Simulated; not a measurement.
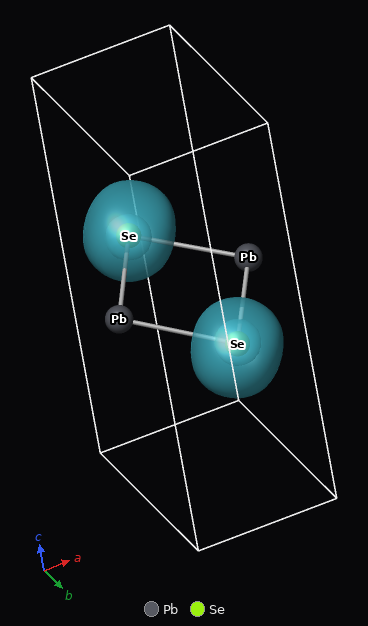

Figure. PbSe. Isosurface of the electron localisation function at 0.7 (cyan), seen at an oblique angle. Core shells and regions of very low density are left out. Sticks mark near contacts.

Space group P1; a cell that goes back to a database of computed crystals (as listed there, or changed since), not necessarily the ambient phase; not relaxed (largest force 0.5 eV/Å).

Method: Kohn-Sham DFT of a periodic cell, PBEsol, built-in PAW.

In a PAW calculation such maps are meaningful between the atoms, not at the nuclei.

Question: Describe the localisation domains.

Answer: The ELF exceeds this value in two regions wrapped around Se (the valence shell of each), counted in one cell of 4 atoms. Any copies at cell faces, edges or corners count once. Profiles from the grid: Pb–Se (2.91 Å): the ELF is about 0.40 at the midpoint and 0.25 at its lowest between the atoms. Pb–Se (3.04 Å): the ELF is about 0.30 at the midpoint.

Timing: a run of the PBEsol single point behind this (4 atoms in its input) took 28 s (wall time) on one thread of Intel Xeon at 2.3 GHz, with a peak memory of 0.64 GiB. The host was shared, so the time is rough. The program was a development build.
